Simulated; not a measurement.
## EuIr2B2: single-point calculation (part 1 of 3)

EuIr2B2 (Fddd, 30 atoms in the cell), computed with DFT PBEsol, scalar-relativistic, plane waves, PAW, spin-polarised.

The structure derives from an entry of the Crystallography Open Database. It belongs to a series of runs on one base structure; here: all 6 sites taken by Eu. Figures and captions count atoms from 1; the log counts them from 0 in places.

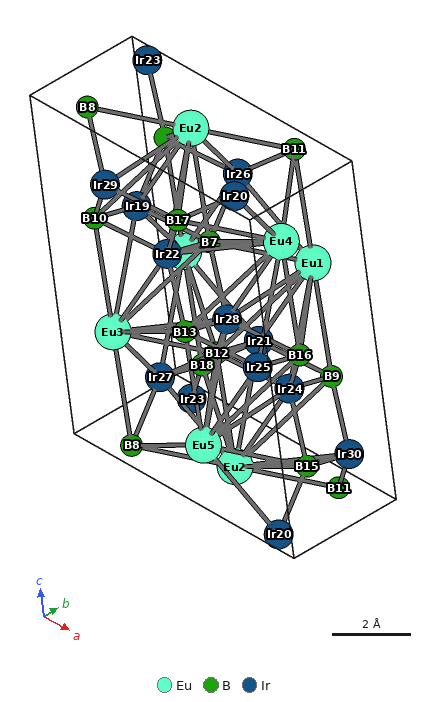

Fig. 1: The input geometry (ball-and-stick view of the cell of the calculation, seen slightly off an axis; atoms are numbered from 1 in the order of the input). An atom can appear more than once, as a periodic image.

Results in brief:

| quantity | value |
| --- | --- |
| outcome | converged |
| space group (tolerance 0.01 Å) | Fddd (70) |
| electrons treated | 342 |
| free energy | −195427.7510 eV |
| Fermi energy | 16.881 eV |
| gap on the k-point mesh | none (metallic) |
| net moment of the cell | 40.80 μB |
| integrated absolute moment | 41.52 μB |
| pressure | −0.01 GPa |
| largest force (length of the vector) | 0.010 eV/Å |
| hardware | 8 threads of Arm Neoverse V1, 24 GiB of memory available, shared host |
| wall time | 2.1 min (CPU time 16 min) |
| peak memory | 5.4 GiB |

Remarks:

The electronic state found may not be the lowest one. Spin–orbit coupling is left out, which matters for Ir.

Input:
```yaml
crystal:
  lattice:
    - [0.0, -4.6300735297, 5.2954192271]
    - [0.0, -4.6300735297, -5.2954192271]
    - [9.0085906867, 4.6300735297, 0.0]
  atoms:
    - { symbol: Eu, position: [0.8333333333, 0.8333333333, 0.6666666667], spin: 7.28 }
    - { symbol: Eu, position: [0.5, 0.5, 0.0], spin: 7.28 }
    - { symbol: Eu, position: [0.1666666667, 0.1666666667, 0.3333333333], spin: 7.28 }
    - { symbol: Eu, position: [0.9166666667, 0.4166666667, 0.8333333333], spin: 7.28 }
    - { symbol: Eu, position: [0.5833333333, 0.0833333333, 0.1666666667], spin: 7.28 }
    - { symbol: Eu, position: [0.25, 0.75, 0.5], spin: 7.28 }
    - { symbol: B, position: [0.5117503559, 0.5117503559, 0.6666666667] }
    - { symbol: B, position: [0.1784170225, 0.1784170225, 0.0] }
    - { symbol: B, position: [0.8450836892, 0.8450836892, 0.3333333333] }
    - { symbol: B, position: [0.1549163108, 0.1549163108, 0.6666666667] }
    - { symbol: B, position: [0.8215829775, 0.8215829775, 1.0] }
    - { symbol: B, position: [0.4882496441, 0.4882496441, 0.3333333333] }
    - { symbol: B, position: [0.5715829775, 0.0715829775, 0.5] }
    - { symbol: B, position: [0.2382496441, 0.7382496441, 0.8333333333] }
    - { symbol: B, position: [0.9049163108, 0.4049163108, 0.1666666667] }
    - { symbol: B, position: [0.9284170225, 0.4284170225, 0.5] }
    - { symbol: B, position: [0.5950836892, 0.0950836892, 0.8333333333] }
    - { symbol: B, position: [0.2617503559, 0.7617503559, 0.1666666667] }
    - { symbol: Ir, position: [0.2031281105, 0.4635385562, 0.6666666667] }
    - { symbol: Ir, position: [0.8697947772, 0.1302052228, 0.0] }
    - { symbol: Ir, position: [0.5364614438, 0.7968718895, 0.3333333333] }
    - { symbol: Ir, position: [0.4635385562, 0.2031281105, 0.6666666667] }
    - { symbol: Ir, position: [0.1302052228, 0.8697947772, 0.0] }
    - { symbol: Ir, position: [0.7968718895, 0.5364614438, 0.3333333333] }
    - { symbol: Ir, position: [0.8802052228, 0.1197947772, 0.5] }
    - { symbol: Ir, position: [0.5468718895, 0.7864614438, 0.8333333333] }
    - { symbol: Ir, position: [0.2135385562, 0.4531281105, 0.1666666667] }
    - { symbol: Ir, position: [0.6197947772, 0.3802052228, 0.5] }
    - { symbol: Ir, position: [0.2864614438, 0.0468718895, 0.8333333333] }
    - { symbol: Ir, position: [0.9531281105, 0.7135385562, 0.1666666667] }
basis:
  ecutwfc: 420
kpoints:
  mp_grid: { grid: [4, 4, 4] }
hamiltonian:
  xc: pbesol
scf:
  occupations: { method: gaussian, width: 0.05 }
  lower_state_search: "off"
output:
  forces: true
  stress: true
  eigenvalues: true
  populations: true
  write_density: true
  write_potential: true
  elf: true
  volumetric_format: npy
magnetization:
  spin_polarized: true
```

Run as:
```bash
dft run input.yaml --threads 8 --pin off --max-ram 14336MiB --backend cpu --events-out ev --progress --plain --runs-dir out
```

Log:
```
Eu: projections on atomic orbitals take those of the free atom [Kr 4d10] 4f7 5s2 5p6 5d0 6s2, of charge +0.00 (hamiltonian.pseudopotentials.projection_atoms); the dataset's partial waves leave at most 1.0e-3 of an orbital's norm unspanned inside its sphere
Engine: dft, aarch64-unknown-linux-gnu
Pseudopotentials: kind: paw
Pseudopotential: Eu, paw, valence charge 17, recommended cutoff 420 eV (normal), Eu.paw
Pseudopotential: B, paw, valence charge 3, recommended cutoff 420 eV (normal), B.paw
Pseudopotential: Ir, paw, valence charge 17, recommended cutoff 420 eV (normal), Ir.paw
Functional definition: PBEsol
  exchange = pbesol_x
  correlation = pbesol_c
Crystal: 30 atoms, lattice volume = 441.749 Å³
Basis set: ecut = 420 eV, 8665 PW (Γ), exchange–correlation on 96×96×144 points (8 copies of the dense FFT grid, shifted against one another)
Bands: 232, of which v1, the nominal top of the filled ones, is band 171 counted from 1 (170 counted from 0)
Symmetry: 24 space group operations
Space group: Fddd (ITA 70), of the structure as read, at distance tolerance 7.6e-5 Å
Magnetic group: BNS 70.527 (UNI 625), of the structure as read, at distance tolerance 7.6e-5 Å
k-points: 18 of 64
Non-local potential: Eu, projectors of the file, l = 0: 3, l = 1: 2, l = 2: 2, l = 3: 3
Non-local potential: B, projectors of the file, l = 0: 2, l = 1: 2, l = 2: 1
Non-local potential: Ir, projectors of the file, l = 0: 3, l = 1: 2, l = 2: 2, l = 3: 1
PAW form: soft (Blöchl's): semilocal exchange-correlation on the pseudo side does not see the compensation charge
PAW frozen core: Eu, regenerated for the run's functional, and the local potential with it (the file was generated under x = pbe(κ = 0.804, μ = 0.2195149727645171), c = pbe(β = 0.06672455060314922))
PAW frozen core: B, regenerated for the run's functional, and the local potential with it (the file was generated under x = pbe(κ = 0.804, μ = 0.2195149727645171), c = pbe(β = 0.06672455060314922))
PAW frozen core: Ir, regenerated for the run's functional, and the local potential with it (the file was generated under x = pbe(κ = 0.804, μ = 0.2195149727645171), c = pbe(β = 0.06672455060314922))
PAW one-centre angular grid: Eu, 590 points (default); XC on 64 Gauss nodes
PAW one-centre angular grid: B, 110 points (default); XC on 64 Gauss nodes
PAW one-centre angular grid: Ir, 590 points (default); XC on 64 Gauss nodes
Initial density: superposition of atomic densities (chi_scale 0.1, normalization cell)
Starting moments: Σ|m| = 43.68 μB on 6 of 30 sites
Initial wavefunctions: pseudopotential atomic-orbital guess
Functional: x = pbesol(κ = 0.804, μ = 0.12345679012345678), c = pbesol(β = 0.046)
SCF iter   1: F=—  HF=-195419.458411 eV  |F-HF|=—  |Δ(HF+E_count)|=         —  Δρ=2.15e-1 (↑2.15e-1 ↓1.76e-1)  dr2=2.50e1  dr2_m=1.50e2  M=42.077 μB ∫|m|=43.515 μB  β_m=1.00  ethr=3.10e-3  ⟨swp⟩=6.0  Hψ=28607  notcnv=0  defer=303
preconditioner: auto → Kerker (q_TF=auto, 2.614 Å⁻¹)  [metal: Δε(μ)=0.035 eV  Ē_g=9.013 eV  σ=0.050 eV  W_gap=0.35  n_scr=132 (ndim 8)  ℏωp=27.0 eV  f_vac=0.000  D(μ)=8.19/eV (n_scr^D=40)]
spin=Collinear: Kerker preconditioning applied to the charge; magnetization (m = ρ↑ − ρ↓) channel mixes plain (no charge-response kernel on spin).
SCF iter   2: F=—  HF=-195381.736510 eV  |F-HF|=—  |Δ(HF+E_count)|=    3.77e1  Δρ=3.42e-2 (↑3.42e-2 ↓2.49e-2)  dr2=2.08e1  dr2_m=3.44e-1  M=39.146 μB ∫|m|=39.642 μB  β_m=0.30  ethr=3.10e-3  ⟨swp⟩=2.8  Hψ=17673  notcnv=0  defer=1241
SCF iter   3: F=—  HF=-195406.492803 eV  |F-HF|=—  |Δ(HF+E_count)|=    2.48e1  Δρ=5.94e-2 (↑5.94e-2 ↓1.67e-2)  dr2=1.27e1  dr2_m=4.11e0  M=42.007 μB ∫|m|=42.914 μB  β_m=1.00  ethr=3.10e-3  ⟨swp⟩=2.9  Hψ=16364  notcnv=0  defer=1238
SCF iter   4: F=—  HF=-195414.727927 eV  |F-HF|=—  |Δ(HF+E_count)|=    8.24e0  Δρ=1.02e-2 (↑1.02e-2 ↓7.90e-3)  dr2=1.64e0  dr2_m=6.32e-2  M=40.798 μB ∫|m|=41.477 μB  β_m=1.00  ethr=3.10e-3  ⟨swp⟩=2.8  Hψ=16941  notcnv=0  defer=1237
SCF iter   5: F=—  HF=-195421.519741 eV  |F-HF|=—  |Δ(HF+E_count)|=    6.79e0  Δρ=2.21e-2 (↑2.21e-2 ↓3.23e-3)  dr2=2.08e0  dr2_m=5.73e-1  M=40.132 μB ∫|m|=40.619 μB  β_m=0.30  ethr=4.79e-4  ⟨swp⟩=4.5  Hψ=13988  notcnv=0  defer=1244
SCF iter   6: F=—  HF=-195424.731004 eV  |F-HF|=—  |Δ(HF+E_count)|=    3.21e0  Δρ=8.90e-3 (↑8.90e-3 ↓2.49e-3)  dr2=4.35e-1  dr2_m=7.17e-2  M=40.974 μB ∫|m|=41.784 μB  β_m=1.00  ethr=4.79e-4  ⟨swp⟩=2.2  Hψ=12203  notcnv=0  defer=1239
SCF iter   7: F=—  HF=-195426.322523 eV  |F-HF|=—  |Δ(HF+E_count)|=    1.59e0  Δρ=1.09e-2 (↑1.09e-2 ↓1.17e-3)  dr2=4.66e-1  dr2_m=1.40e-1  M=40.550 μB ∫|m|=41.119 μB  β_m=0.30  ethr=1.27e-4  ⟨swp⟩=4.4  Hψ=15297  notcnv=0  defer=1237
SCF iter   8: F=—  HF=-195427.028024 eV  |F-HF|=—  |Δ(HF+E_count)|=   7.06e-1  Δρ=3.02e-3 (↑3.02e-3 ↓7.15e-4)  dr2=4.47e-2  dr2_m=8.81e-3  M=40.728 μB ∫|m|=41.388 μB  β_m=1.00  ethr=1.27e-4  ⟨swp⟩=2.7  Hψ=11344  notcnv=0  defer=1232
SCF iter   9: F=—  HF=-195427.429937 eV  |F-HF|=—  |Δ(HF+E_count)|=   4.02e-1  Δρ=1.64e-3 (↑1.64e-3 ↓8.26e-4)  dr2=3.44e-3  dr2_m=6.05e-3  M=40.815 μB ∫|m|=41.543 μB  β_m=1.00  ethr=1.31e-5  ⟨swp⟩=2.0  Hψ=12478  notcnv=0  defer=1232
SCF iter  10: F=—  HF=-195427.575560 eV  |F-HF|=—  |Δ(HF+E_count)|=   1.46e-1  Δρ=7.52e-4 (↑7.52e-4 ↓2.64e-4)  dr2=3.58e-3  dr2_m=3.69e-4  M=40.812 μB ∫|m|=41.544 μB  β_m=1.00  ethr=1.00e-6  ⟨swp⟩=2.5  Hψ=13176  notcnv=0  defer=1232
SCF iter  11: F=—  HF=-195427.665642 eV  |F-HF|=—  |Δ(HF+E_count)|=   9.01e-2  Δρ=4.61e-4 (↑4.61e-4 ↓2.02e-4)  dr2=3.96e-4  dr2_m=4.33e-4  M=40.788 μB ∫|m|=41.501 μB  β_m=0.30  ethr=1.00e-6  ⟨swp⟩=2.6  Hψ=12981  notcnv=0  defer=1232
Mixer restart at iter 11: flushing history
spin-set hold released at iteration 11 (site moments contracting): the magnetisation degrees of freedom join the quasi-Newton model from the next iteration; the mixer history was flushed
SCF iter  12: F=—  HF=-195427.707751 eV  |F-HF|=—  |Δ(HF+E_count)|=   4.21e-2  Δρ=8.82e-4 (↑8.82e-4 ↓2.59e-4)  dr2=5.17e-3  dr2_m=5.02e-4  M=40.818 μB ∫|m|=41.552 μB  β_m=0.65  ethr=1.16e-7  ⟨swp⟩=2.5  Hψ=12588  notcnv=0  defer=1232
SCF iter  13: F=—  HF=-195427.766788 eV  |F-HF|=—  |Δ(HF+E_count)|=   5.90e-2  Δρ=8.10e-3 (↑8.10e-3 ↓4.26e-4)  dr2=2.81e-1  dr2_m=6.96e-2  M=40.619 μB ∫|m|=41.217 μB  β_m=0.36  ethr=1.16e-7  ⟨swp⟩=4.3  Hψ=19607  notcnv=0  defer=1232  recentre
SCF iter  14: F=—  HF=-195427.748038 eV  |F-HF|=—  |Δ(HF+E_count)|=   1.87e-2  Δρ=5.37e-4 (↑5.37e-4 ↓1.87e-4)  dr2=5.71e-4  dr2_m=5.23e-4  M=40.790 μB ∫|m|=41.499 μB  β_m=0.72  ethr=1.16e-7  ⟨swp⟩=3.6  Hψ=17391  notcnv=0  defer=1232
SCF iter  15: F=—  HF=-195427.750194 eV  |F-HF|=—  |Δ(HF+E_count)|=   2.16e-3  Δρ=4.89e-4 (↑4.89e-4 ↓5.43e-5)  dr2=8.68e-4  dr2_m=2.91e-4  M=40.789 μB ∫|m|=41.496 μB  β_m=0.86  ethr=1.16e-7  ⟨swp⟩=2.4  Hψ=11196  notcnv=0  defer=1232
SCF iter  16: F=—  HF=-195427.750122 eV  |F-HF|=—  |Δ(HF+E_count)|=   7.21e-5  Δρ=9.27e-5 (↑9.27e-5 ↓8.25e-6)  dr2=4.54e-5  dr2_m=7.72e-6  M=40.796 μB ∫|m|=41.508 μB  β_m=0.74  ethr=1.16e-7  ⟨swp⟩=1.7  Hψ=7898  notcnv=0  defer=1232
SCF iter  17: F=—  HF=-195427.750998 eV  |F-HF|=—  |Δ(HF+E_count)|=   8.75e-4  Δρ=2.49e-6 (↑2.49e-6 ↓2.16e-6)  dr2=1.45e-7  dr2_m=6.55e-9  M=40.798 μB ∫|m|=41.512 μB  β_m=0.74  ethr=1.33e-8  ⟨swp⟩=2.0  Hψ=8973  notcnv=0  defer=1232
iter 18 met the thresholds in force, and the SCF goes on: an eigenvalue changes by 0.56 meV, over its tolerance of 0.50 meV (output.eigenvalues, Limitations)
SCF iter  18: F=-195427.750997 eV  HF=-195427.750998 eV  |F-HF|=5.47e-8  |Δ(HF+E_count)|=  6.69e-10  Δρ=3.85e-6 (↑3.85e-6 ↓1.10e-6)  dr2=7.66e-8  dr2_m=1.18e-8  M=40.798 μB ∫|m|=41.512 μB  β_m=0.87  ethr=2.92e-11  ⟨swp⟩=17.4  Hψ=66809  notcnv=0
SCF iter  19: F=-195427.750997 eV  HF=-195427.750998 eV  |F-HF|=6.00e-9  |Δ(HF+E_count)|=   2.39e-9  Δρ=9.83e-7 (↑9.83e-7 ↓4.25e-7)  dr2=7.18e-9  dr2_m=7.20e-10  M=40.798 μB ∫|m|=41.512 μB  ethr=2.24e-11  ⟨swp⟩=6.9  Hψ=43835  notcnv=0
SCF 1 converged in 19 iterations: F = -195427.750997 eV  dr2 = 7.18e-9
  greatest PAW one-centre occupation: 1.000 electrons in one spin orbital (limit 2), on the Eu atom at site 5 (counted from 0), in its partial waves of l = 0
```

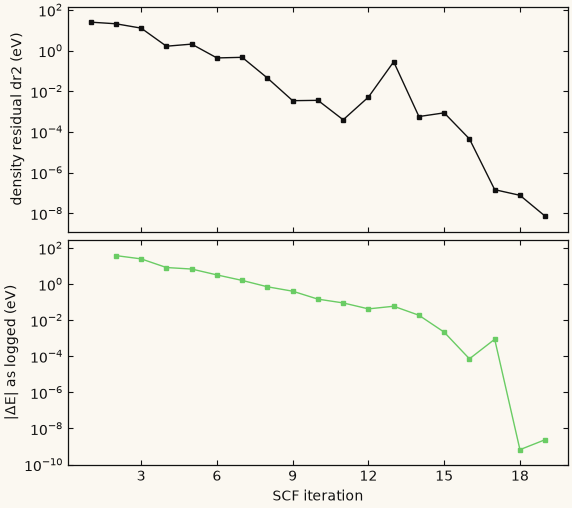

Fig. 2: Convergence of the self-consistent field: density residual dr2 and size of the energy change against the SCF iteration. The residual falls unevenly and jumps up by a factor of two or more 2 times on the way down.

```
SCF converged after 19 iterations
an eigenvalue changed by more than its tolerance at an iteration that met the thresholds in force, so the SCF went on 1 time: the last check found none over its tolerance
Magnetization: 40.7981 μB (191.3991 up, 150.6009 down)
Absolute magnetization: 41.5236 μB (∫|ρ↑−ρ↓|, with the PAW one-centre terms)
Spin contamination: 0.4738 ħ² per cell (⟨S²⟩ above its minimum at these occupations)
Per-site moments (μB) at R_I (Å): [(6.611559685228829, 1.2283860860456828), (6.611559685228831, 1.2283860860456828), (6.611559685228829, 1.2283860860456828), (6.61155968522883, 1.2283860860456828), (6.611559685228829, 1.2283860860456828), (6.611559685228828, 1.2283860860456828), (-0.007756133162565556, 0.8557124448775827), (-0.0077561331625652105, 0.8557124448775827), (-0.00775613316256561, 0.8557124448775829), (-0.007756133162566086, 0.8557124448775826), (-0.007756133162566181, 0.8557124448775826), (-0.007756133162565516, 0.8557124448775829), (-0.007756133162566123, 0.8557124448775826), (-0.007756133162564801, 0.8557124448775826), (-0.0077561331625652695, 0.8557124448775827), (-0.007756133162566118, 0.8557124448775826), (-0.007756133162566821, 0.8557124448775826), (-0.007756133162566283, 0.8557124448775826), (-0.00987887640864962, 0.8557124448775826), (-0.009878876408649158, 0.8557124448775829), (-0.009878876408649125, 0.8557124448775826), (-0.009878876408650684, 0.8557124448775826), (-0.009878876408650476, 0.8557124448775826), (-0.009878876408650596, 0.8557124448775826), (-0.009878876408650615, 0.8557124448775829), (-0.009878876408650655, 0.8557124448775827), (-0.009878876408650943, 0.8557124448775827), (-0.009878876408650561, 0.8557124448775827), (-0.009878876408650601, 0.8557124448775826), (-0.009878876408650657, 0.8557124448775826)]
Free energy (F): -195427.750997 eV
Harris-Foulkes:  -195427.750998 eV  (|F-HF|=6.00e-9)
Internal energy: -195427.737291 eV  (E = F + TS)
E sigma→0 (E₀):  -195427.744144 eV
Entropy (-TS):   -0.013706 eV (-0.457 meV/atom)
Fermi energy:    16.880833 eV
```
